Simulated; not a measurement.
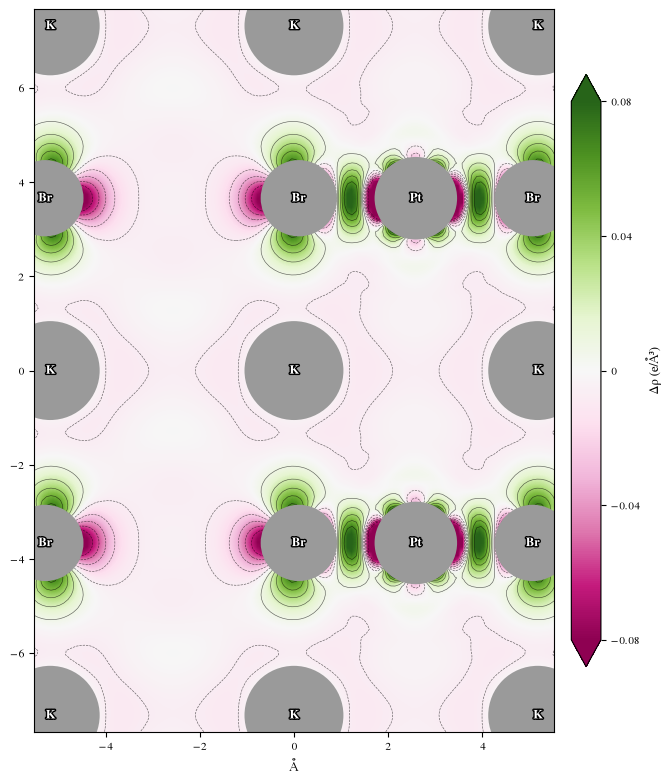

K2PtBr6. Bonding charge density, ρ(crystal) − Σ ρ(neutral atoms): a map on the (110) plane of the conventional cell, with grey discs over the atomic cores. Cores are masked to 1.0 Å (K), 0.9 Å (Pt) and 0.8 Å (Br).

Space group Fm-3m.

All numbers below come from DFT PBE, scalar-relativistic, plane waves, PAW.

Core electrons are frozen (PAW), so the fields are smoothed inside the atomic spheres.

**What does the deformation density say about the bonding?**

Br–Pt (2.48 Å): Δρ is +0.07 e/Å³ at the midpoint, with a peak of 0.09 e/Å³ 1.1 Å from Br: charge gathers in the bond, as in covalent bonding.
- Over the whole cell, outside the masked cores, the largest gain, 0.09 e/Å³, lies 1.2 Å from a bromine nucleus and 1.3 Å from a platinum one, and the largest loss lies at the edge of the masked core of Pt.
- The rearranged charge, half the integral of |Δρ|, is about 0.20 e an atom.
- Bader charges: K +0.87, Pt +0.57 and Br −0.39 e.

**Does the calculation give a gap?**

It is gapped, with a Kohn–Sham gap of 1.1 eV on the k-point mesh.

Cost of the run: 70 s on 1 thread of Arm Neoverse V1, on a shared host, peak memory 0.54 GiB.
